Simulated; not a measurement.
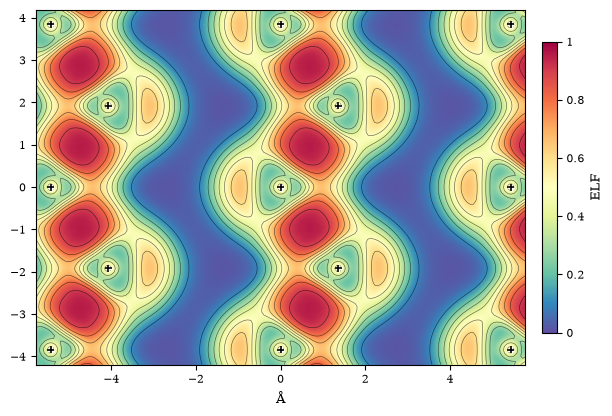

The ELF on a plane through atoms (crosses mark nuclei in the plane).

These are results of an electronic-structure code, DFT PBEsol, scalar-relativistic, plane waves, PAW, not measurements.

Candidates:
A. AlSi₃₁ (cell charge −1, with a compensating background) (cell with a defect), a = 9.41 Å, b = 9.41 Å, c = 9.41 Å, α = 109.47°, β = 109.47°, γ = 109.47°. 
B. Si, a = 5.43 Å, b = 5.43 Å, c = 5.43 Å, α = 90.00°, β = 90.00°, γ = 90.00°. Space group Fd-3m; a structure from a database of computed crystals, not necessarily the ambient phase.

Which candidate gave the map?

Candidate B: Si on the (011) plane of the conventional cell, which holds Si. Si–Si (2.35 Å): the ELF peaks at about 0.95 between the atoms (localised, covalent bonding).

Timing: of two timed runs behind this (inputs of 2 to 32 atoms), the shorter took 1.1 s of wall time and the longer 23 s, on 4 threads of Arm Neoverse V1 or Arm Neoverse V2. The hosts were shared with other jobs. The program was a development build.
